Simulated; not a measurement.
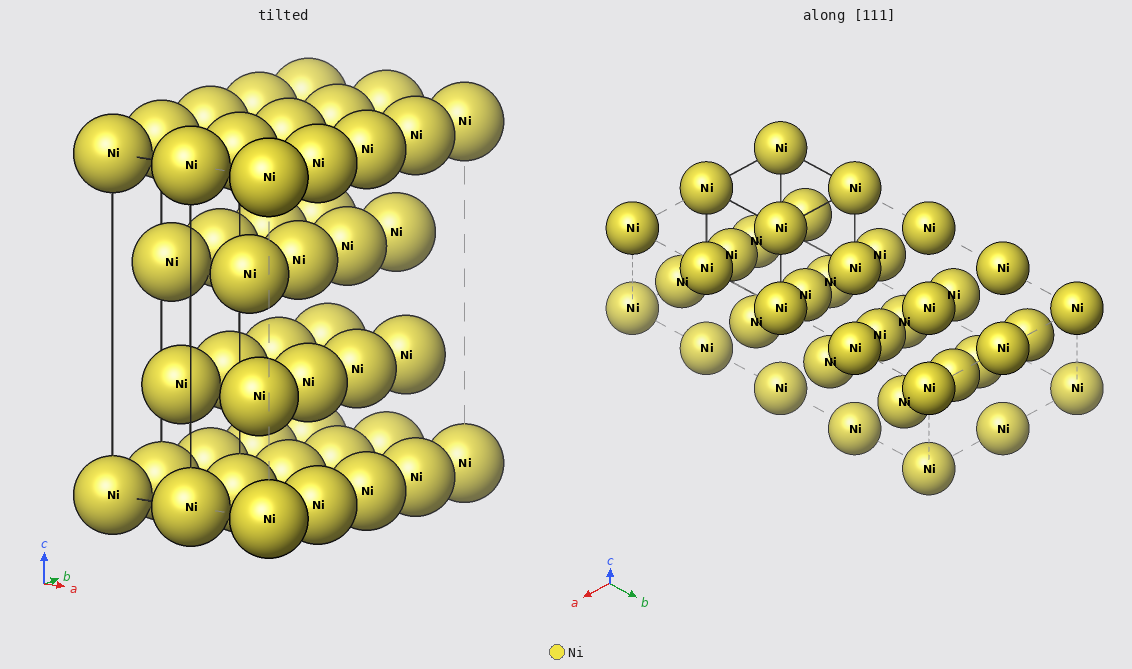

Spheres-only drawing of the structure, looking slightly off an axis and along [111]. The solid box is one conventional unit cell, and 2×4×1 cells are shown. Cell: a = 2.310 Å, b = 2.310 Å, c = 6.209 Å, α = 90.00°, β = 90.00°, γ = 120.00°.

What structure is drawn here?

The element is nickel. It is rhombohedral (trigonal R), space group R-3m (No. 166). The cell holds three atoms. Ni is linked to twelve Ni in a distorted cuboctahedral arrangement at about 2.3 to 2.5 Å.

It derives from a structure based on an entry of the Materials Project. It was relaxed with DFT PBEsol, scalar-relativistic, plane waves, PAW under a constraint or pressure on the cell, so some stress remains.

At this level of theory the cell isn't at rest (compressed, at 26 GPa), so its distances can differ from those at equilibrium, the more so the softer the solid.

Time and hardware: the PBEsol cell relaxation behind this (3 atoms in its input) took 85 s on 4 threads of Intel Xeon at 2.7 GHz, with a peak memory of 0.87 GiB. The host was shared, so the time is rough. The program was a development build.
